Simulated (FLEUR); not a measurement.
**A series of single points on Sr3SnO**

System: Sr3SnO (Pm-3m, 5 atoms in the cell).
Method: Kohn-Sham DFT of a periodic cell, PBEsol, all-electron, no spin polarisation (FLEUR MaX-R8.1 (patched build s14)).

The 5 runs differ only in the geometry, by an even scaling of the cell at fixed fractional positions. The structure derives from an entry of the Crystallography Open Database.

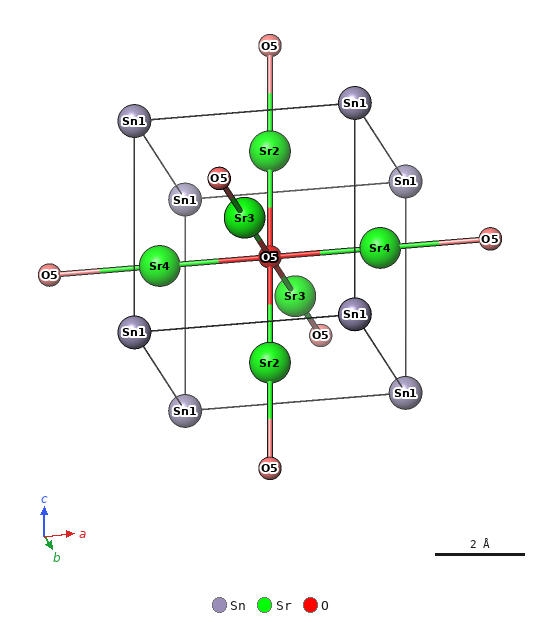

Figure 1. The structure of run 3 (ball-and-stick view of the cell of the calculation, seen at an oblique angle; neighbours outside the cell are drawn fainter; atoms are numbered from 1 in the order of the input).

## Input of run 3
```
<?xml version="1.0" encoding="UTF-8" standalone="no"?>
<fleurInput fleurInputVersion="0.39">
   <comment>
      Sr3SnO                                                                                              
   </comment>
   <calculationSetup>
      <cutoffs Kmax="3.8" Gmax="11.8" GmaxXC="11.8" numbands="0"/>
      <scfLoop itmax="60" minDistance="0.00001" maxIterBroyd="15" imix="Anderson" alpha="0.05" precondParam="0.0" spinf="2.0"/>
      <coreElectrons ctail="T" frcor="F" kcrel="0" coretail_lmax="0"/>
      <xcFunctional name="PBEs" relativisticCorrections="F"/>
      <magnetism jspins="1"/>
      <soc l_soc="F" theta="0.0" phi="0.0" spav="F"/>
      <expertModes spex="0" secvar="F"/>
      <geometryOptimization l_f="F" forcealpha="1.0" forcemix="BFGS" epsdisp="0.00001" epsforce="0.00001"/>
      <ldaU l_linMix="F" mixParam="0.05" spinf="1.0"/>
   </calculationSetup>
   <cell>
      <bzIntegration valenceElectrons="58.0" mode="hist" fermiSmearingEnergy="0.00183747">
         <kPointListSelection listName="default-1"/>
         <!-- k-points included here -->
         <xi:include xmlns:xi="http://www.w3.org/2001/XInclude" href="kpts.xml"> </xi:include>
      </bzIntegration>
      <!-- symmetry operations included here -->
      <xi:include xmlns:xi="http://www.w3.org/2001/XInclude" href="sym.xml"> </xi:include>
      <bulkLattice scale="1.0000000000">
         <bravaisMatrix>
            <row-1>    9.6753977579520001     0.0000000000000000     0.0000000000000000</row-1>
            <row-2>    0.0000000000000000     9.6753977579520001     0.0000000000000000</row-2>
            <row-3>    0.0000000000000000     0.0000000000000000     9.6753977579520001</row-3>
         </bravaisMatrix>
      </bulkLattice>
   </cell>
   <atomSpecies>
      <species name="Tin (Sn)" element="Sn" atomicNumber="50">
         <mtSphere radius="2.66" gridPoints="879" logIncrement="0.015"/>
         <atomicCutoffs lmax="11" lnonsphr="8"/>
         <electronConfig flipSpins="F">
            <coreConfig>(1s1/2) (2s1/2) (2p1/2) (2p3/2) (3s1/2) (3p1/2) (3p3/2) (3d3/2) (3d5/2)</coreConfig>
            <valenceConfig>(4s1/2) (4p1/2) (4p3/2) (5s1/2) (4d3/2) (4d5/2) (5p1/2) (5p3/2)</valenceConfig>
            <stateOccupation state="(5p1/2)" spinUp="0.333333" spinDown="0.333333"/>
            <stateOccupation state="(5p3/2)" spinUp="0.666667" spinDown="0.666667"/>
         </electronConfig>
         <energyParameters s="5" p="5" d="4" f="4"/>
         <lo type="SCLO" l="0" n="4" eDeriv="0"/>
         <lo type="SCLO" l="1" n="4" eDeriv="0"/>
         <lo type="SCLO" l="1" n="4" eDeriv="1"/>
         <lo type="SCLO" l="2" n="4" eDeriv="2"/>
         <lo type="SCLO" l="3" n="4" eDeriv="2"/>
      </species>
      <species name="Strontium (Sr)" element="Sr" atomicNumber="38">
         <mtSphere radius="2.4" gridPoints="817" logIncrement="0.015"/>
         <atomicCutoffs lmax="10" lnonsphr="8"/>
         <electronConfig flipSpins="F">
            <coreConfig>(1s1/2) (2s1/2) (2p1/2) (2p3/2) (3s1/2) (3p1/2) (3p3/2) (3d3/2) (3d5/2)</coreConfig>
            <valenceConfig>(4s1/2) (4p1/2) (4p3/2) (5s1/2)</valenceConfig>
         </electronConfig>
         <energyParameters s="5" p="4" d="4" f="4"/>
         <lo type="SCLO" l="0" n="4" eDeriv="0"/>
         <lo type="HELO" l="1" n="5" eDeriv="0"/>
         <lo type="HELO" l="1" n="5" eDeriv="1"/>
         <lo type="SCLO" l="2" n="4" eDeriv="2"/>
         <lo type="SCLO" l="3" n="4" eDeriv="2"/>
      </species>
      <species name="Oxygen (O)" element="O" atomicNumber="8">
         <mtSphere radius="1.95" gridPoints="665" logIncrement="0.016"/>
         <atomicCutoffs lmax="8" lnonsphr="6"/>
         <electronConfig flipSpins="F">
            <coreConfig>(1s1/2)</coreConfig>
            <valenceConfig>(2s1/2) (2p1/2) (2p3/2)</valenceConfig>
            <stateOccupation state="(2p1/2)" spinUp="0.666667" spinDown="0.666667"/>
            <stateOccupation state="(2p3/2)" spinUp="1.333333" spinDown="1.333333"/>
         </electronConfig>
         <energyParameters s="2" p="2" d="3" f="4"/>
         <lo type="SCLO" l="0" n="2" eDeriv="2"/>
         <lo type="SCLO" l="1" n="2" eDeriv="2"/>
         <lo type="SCLO" l="2" n="3" eDeriv="2"/>
      </species>
   </atomSpecies>
   <atomGroups>
      <atomGroup species="Tin (Sn)">
         <relPos label="                   1">.0000000000 .0000000000 .0000000000</relPos>
         <force calculate="T" relaxXYZ="TTT"/>
      </atomGroup>
      <atomGroup species="Strontium (Sr)">
         <relPos label="                   2">1.000/2.000 1.000/2.000 .0000000000</relPos>
         <relPos label="                   3">1.000/2.000 .0000000000 1.000/2.000</relPos>
         <relPos label="                   4">.0000000000 1.000/2.000 1.000/2.000</relPos>
         <force calculate="T" relaxXYZ="TTT"/>
      </atomGroup>
      <atomGroup species="Oxygen (O)">
         <relPos label="                   5">1.000/2.000 1.000/2.000 1.000/2.000</relPos>
         <force calculate="T" relaxXYZ="TTT"/>
      </atomGroup>
   </atomGroups>
   <output dos="F" band="F" slice="F">
      <checks vchk="F" cdinf="F"/>
      <bandDOS minEnergy="-.5*Htr" maxEnergy="0.5*Htr" sigma="0.015" storeEVData="T"/>
      <vacuumDOS vacdos="F" integ="F" star="F" nstars="0" locx1="0.0" locy1="0.0" locx2="0.0" locy2="0.0" nstm="0" tworkf="0.0"/>
      <unfoldingBand unfoldBand="F" supercellX="1" supercellY="1" supercellZ="1"/>
      <plotting iplot="0" polar="F">
         <plot TwoD="T" vec1="  1.0  0.0  0.0" vec2="  0.0  1.0  0.0" vec3="  0.0  0.0  1.0" zero="  0.0  0.0  0.0" file="plot"/>
      </plotting>
      <chargeDensitySlicing numkpt="0" minEigenval="0.0" maxEigenval="0.0" nnne="0" pallst="F"/>
      <specialOutput eonly="F"/>
      <magneticCircularDichroism mcd="F" energyLo="-10.0" energyUp="0.0"/>
   </output>
  <!-- We include the file relax.xml here to enable relaxations (see documentation) -->
  <xi:include xmlns:xi="http://www.w3.org/2001/XInclude" href="relax.xml"> <xi:fallback/> </xi:include>
</fleurInput>
```

Command:
```bash
inpgen -f crystal.txt -profile fastHighL; fleur
```

Run 4 has the same physical settings and fractional positions; its lattice vectors (Å) are:
```
   5.187376    0.000000    0.000000
   0.000000    5.187376    0.000000
   0.000000    0.000000    5.187376
```

## Results, with one run withheld

```csv
run,volume per atom (Å³),"free energy per atom, from the lowest run given (meV)"
1,25.233,7.06
2,25.770,1.10
3,26.844,0.00
4,27.917,?
5,28.454,20.46
```

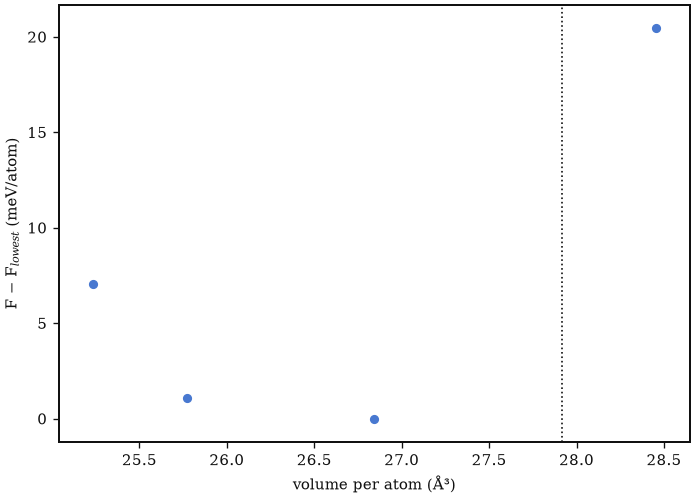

Figure 2. Free energy per atom of the runs given; the dotted line marks run 4.

Fit the runs given and predict run 4.

A quadratic polynomial in V^(−2/3) (the Birch–Murnaghan form), fitted to the 4 runs given, misses them by under 0.01 meV per atom. With x = V^(−2/3) − 0.11242 Å⁻², it reads F = −1.0512 − 574.4 x + 7.063e+05 x² (meV per atom). At run 4 it gives 11.07 meV per atom, and the run itself gives 11.05. The fit has its minimum at 26.387 Å³ per atom, where V d²F/dV² gives 48.5 GPa: the bulk modulus at this level, since symmetry fixes the shape and the positions.

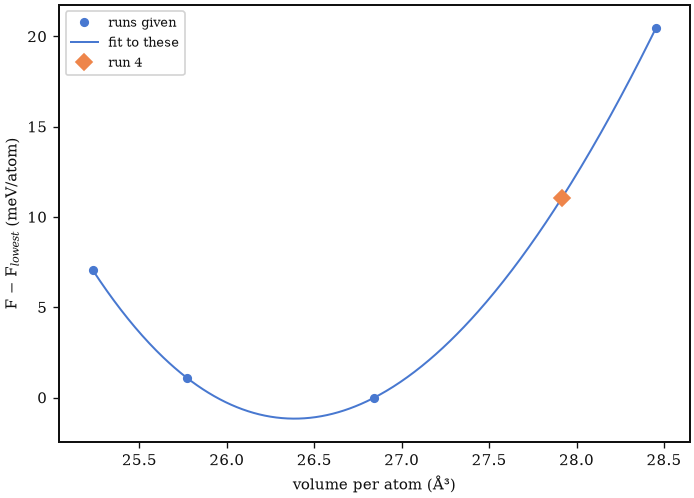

Figure 3. The fit and the withheld run.

## Output (run 4)
```
Welcome to FLEUR        (www.flapw.de)
      MaX-Release 8.1          (www.max-centre.eu)

 ========== k-point set info ==========
 Selected k-point list: default-1
 k-point list type: mesh
 5 x 5 x 5
 Number of k points: 10

 ------------Calculation Setup---------------------------
 Number of OMP-threads    :            1
 Number of basis functions:         1070
 Approximate size of matrices (H+S) per k-point:         0.017 GB
 --------------------------------------------------------

 Iteration:     1   Distance:      10.95615700 me/bohr^3

 Iteration:     2   Distance:       9.06655331 me/bohr^3

 Iteration:     3   Distance:       3.48128929 me/bohr^3

 Iteration:     4   Distance:       5.46984210 me/bohr^3

 Iteration:     5   Distance:       0.63138908 me/bohr^3

 Iteration:     6   Distance:       0.45210300 me/bohr^3

 Iteration:     7   Distance:       0.52955492 me/bohr^3

 Iteration:     8   Distance:       0.14028578 me/bohr^3

 Iteration:     9   Distance:       0.16207262 me/bohr^3

 Iteration:    10   Distance:       0.02218203 me/bohr^3

 Iteration:    11   Distance:       0.04105215 me/bohr^3

 Iteration:    12   Distance:       0.00780907 me/bohr^3

 Iteration:    13   Distance:       0.00488198 me/bohr^3

 Iteration:    14   Distance:       0.00149412 me/bohr^3

 Iteration:    15   Distance:       0.00009535 me/bohr^3

 Iteration:    16   Distance:       0.00008400 me/bohr^3

 Iteration:    17   Distance:       0.00004458 me/bohr^3

 Iteration:    18   Distance:       0.00001595 me/bohr^3

 Iteration:    19   Distance:       0.00000952 me/bohr^3

 ********************************************************************
 Run finished successfully
 Stop message:
   all done
 ********************************************************************
```

Time and hardware: 5 timed runs behind this (PBEsol equation of state; inputs of 5 atoms) needed 3.2 to 4.1 min of wall time each (median 3.5 min), on one thread of AMD EPYC 7571. The hosts were shared with other jobs, which can slow a run.
